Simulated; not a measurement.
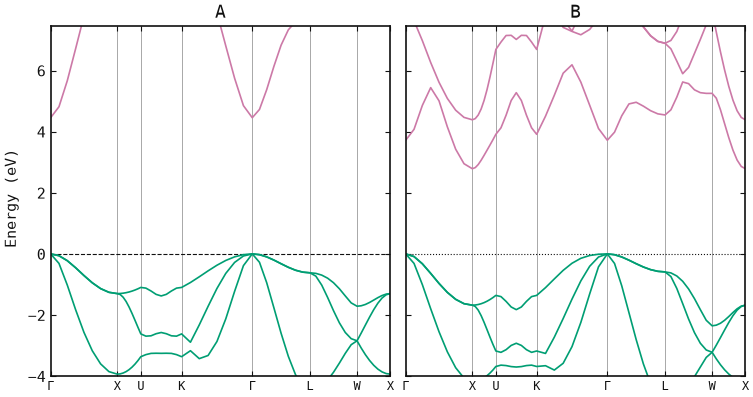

Band structures of two compounds with space group Fm-3m and 2 atoms in the cell that differ in one element, each in its own cell. Zero is the valence-band top, or the Fermi level for a metal. DFT, PBE, all-electron LAPW, scalar-relativistic, no spin polarisation.

Question: Which panel is which compound? They are MgO and MgS.

Answer: A is MgO; B is MgS. Gaps along the path: MgO 4.46 eV (direct), at 9.6 Å³ per atom; MgS 2.79 eV (indirect), at 17.6 Å³ per atom. Going from O to the heavier S narrows the gap by 1.67 eV.

Of two timed runs behind this (inputs of 2 atoms), the shorter needed 5.9 s of wall time and the longer 13 s, on one thread (processor not recorded). The program was a development build.
